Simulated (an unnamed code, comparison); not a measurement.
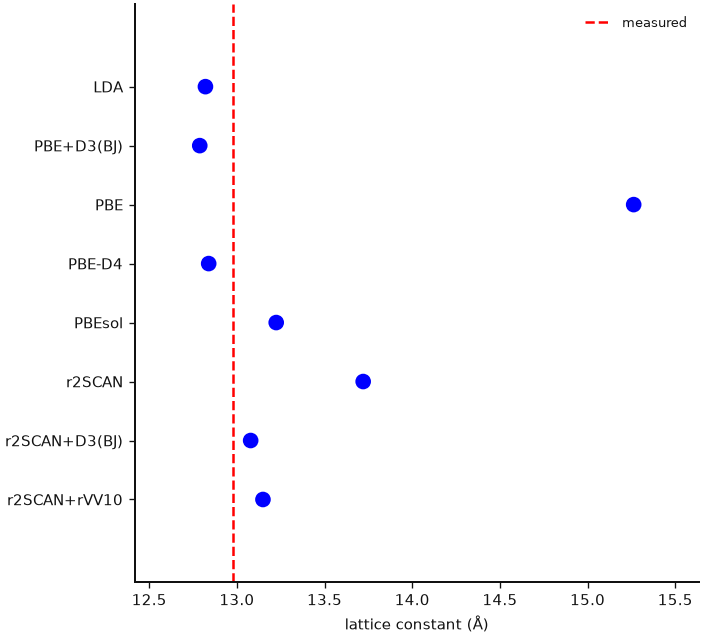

The figure shows the lattice constant c (P6_3/mmc, standard setting) by several levels of theory beside the measured value for WSe₂ (2H), space group P6_3/mmc (No. 194).

Computed with the unnamed code: density functional and related methods for the ideal system with static nuclei, beside a published experiment.

The measurement: X-ray diffraction, Cu K-alpha; pristine crystal grown by chemical vapor transport with iodine.

Settings: LDA: 420 eV, k mesh 9×9×2, own relaxed cell; PBE+D3(BJ): 420 eV, k mesh 9×9×2, own relaxed cell; PBE: 420 eV, k mesh 9×9×2, own relaxed cell; PBE-D4: 420 eV, k mesh 12×12×2, own relaxed cell; PBEsol: 420 eV, k mesh 9×9×2, own relaxed cell; r2SCAN: 500 eV, k mesh 9×9×2, own relaxed cell; r2SCAN+D3(BJ): 500 eV, k mesh 9×9×2, own relaxed cell; r2SCAN+rVV10: 500 eV, k mesh 12×12×2, own relaxed cell.

What is the measured value?

The measured value is 12.977 Å.

Which level comes nearest, and how far is each from the measurement?

Nearest: r2SCAN+D3(BJ). From nearest to farthest: r2SCAN+D3(BJ) 13.08 (+0.8 %); PBE-D4 12.84 (−1.1 %); LDA 12.82 (−1.2 %); r2SCAN+rVV10 13.15 (+1.3 %); PBE+D3(BJ) 12.79 (−1.5 %); PBEsol 13.22 (+1.9 %); r2SCAN 13.72 (+5.7 %); PBE 15.26 (+18 %) (values in Å).

Caveats: about the measurement and the calculation: same axis of the same 2H phase; measured presumably near room temperature, computed with static nuclei; runs made as convergence tests (coarser mesh, lower cutoff, thinner slab) are left out here.

Notes kept with the whole set of runs made for this paper; some concern runs or levels that aren't shown here:
- Warning in the output of r2SCAN+D3(BJ) tight on 9×9×2: Warning: the engine holds no damping parameters fitted to this dispersion correction and functional, so the run takes those fitted to r2scan beside the three-body term, which d3bj leaves out (hamiltonian.dispersion, under Limitations)
- Warning in the output of PBE+D3(BJ), cutoff lowered to 240 eV probe on 6×6×2, PBE+D3(BJ), cutoff lowered to 240 eV relax on 9×9×2, PBE+D3(BJ), cutoff lowered to 240 eV tight on 9×9×2: Warning: basis.ecutwfc = 240 eV is below the records' recommended 420 eV, and the density's cutoff is lower with it unless basis.ecutrho_ratio is high enough to keep the records' density cutoff: compare with a run at a higher cutoff
- Some levels began from another cell of the same structure; their results are brought to the same axes.
- Cells, moduli and phonons were computed without spin-orbit coupling.
- The levels marked 'coarse k mesh' or 'cutoff lowered' are unconverged on purpose, to show what the saving costs.
- The runs used are flagged as follows: the dispersion damping is borrowed from a related functional (r2SCAN+D3(BJ) tight on 9×9×2); the cutoff lies below the one recommended for the datasets (PBE+D3(BJ), cutoff lowered to 240 eV probe on 6×6×2, PBE+D3(BJ), cutoff lowered to 240 eV relax on 9×9×2, PBE+D3(BJ), cutoff lowered to 240 eV tight on 9×9×2).

Run times: 16 of the runs behind this (unnamed code; inputs of 6 atoms) needed 1.7 s to 3.4 min of wall time each (median 24 s), on 1 to 4 threads of various AMD EPYC and Intel Xeon processors. Among them: r2SCAN single point, 1.7 s on 4 threads; r2SCAN cell relaxation (2 runs), 11 to 19 s each on 4 threads; PBE-D4 relaxation, 17 s on 4 threads; LDA cell relaxation, 32 s on 2 threads; PBE+D3(BJ) cell relaxation (5 runs), 5.5 s to 3.4 min each on 1 to 2 threads; PBE cell relaxation, 96 s on 2 threads. Launch command of the longest: `dft run input.yaml --threads 1 --pin off --max-ram 2560MiB --backend cpu --events-out ev --progress --plain --runs-dir out`. Each time covers all that its run computed. The hosts were shared, so the times are rough. The unnamed code was a development build.
